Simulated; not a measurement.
A periodic structure is given below.

```cif
data_structure
_symmetry_space_group_name_H-M 'P 1'
_symmetry_Int_Tables_number 1
_cell_length_a 3.6693
_cell_length_b 3.9553
_cell_length_c 5.3914
_cell_angle_alpha 90.000
_cell_angle_beta 90.000
_cell_angle_gamma 90.000
_cell_volume 78.25
loop_
_atom_site_label
_atom_site_type_symbol
_atom_site_fract_x
_atom_site_fract_y
_atom_site_fract_z
_atom_site_occupancy
Si1 Si 0.50000 0.00000 0.75000 1
Si2 Si 0.50000 0.00000 0.25000 1
Ni1 Ni 0.00000 0.00000 0.00000 1
Si3 Si 0.00000 0.50000 0.25000 1
Si4 Si 0.00000 0.50000 0.75000 1
Ni2 Ni 0.50000 0.50000 0.50000 1
```

Characterise the structure given above.

The formula is Si2Ni. It takes space group Immm (No. 71) on a body-centred orthorhombic lattice. The cell comprises 2 formula units: 4 Si, 2 Ni. Si is surrounded by four Ni in a tetrahedral arrangement at 2.28 to 2.39 Å. Each Ni atom is coordinated by eight Si in a cubic arrangement at 2.28 to 2.39 Å. The bonds build a three-dimensional framework.

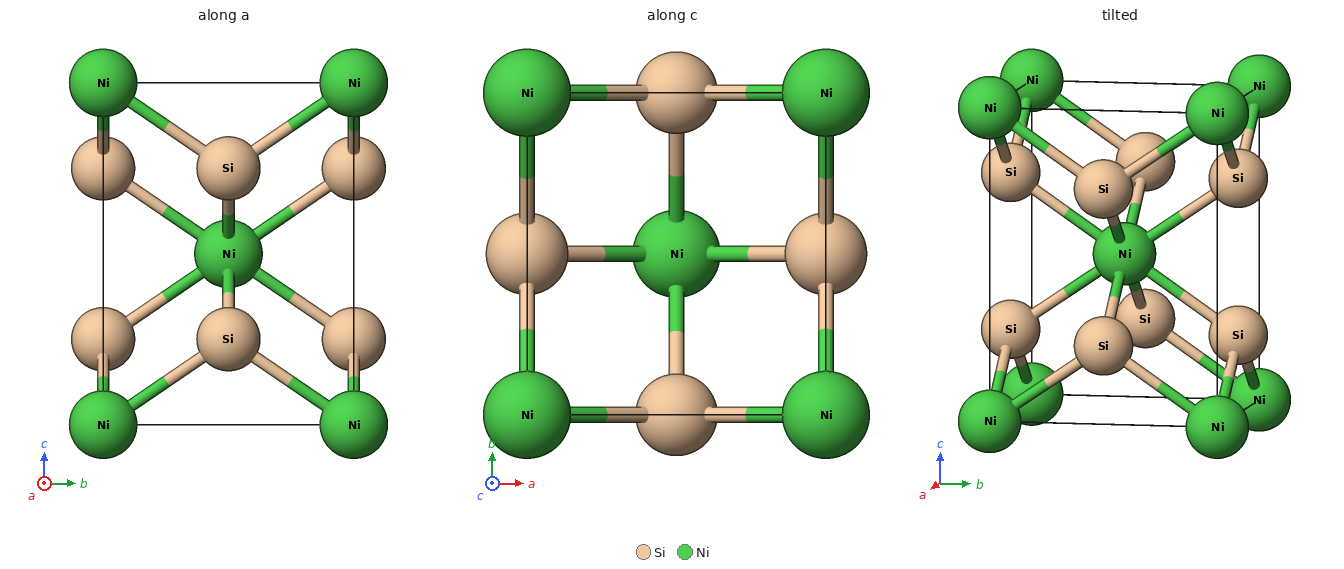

View along the a axis, along the c axis and slightly off an axis, drawn as a ball-and-stick model. The parallelepiped is the conventional unit cell. Colours: silicon light orange, nickel green.

The model was built from a structure as deposited in the Crystallography Open Database. The cell was then strained or its atoms displaced on purpose. The program was used for an electronic-structure calculation on it.

Timing: the PBEsol single point behind this (3 atoms in its input) took 27 s (wall time) on one thread of Intel Xeon Platinum 8259CL (Skylake/Cascade Lake), with a peak memory of 0.65 GiB. Command: `dft run input.yaml --threads 1 --pin off --max-ram 2560MiB --backend cpu --events-out ev --progress --plain --runs-dir out`. The host was shared with other jobs. The program was a development build.
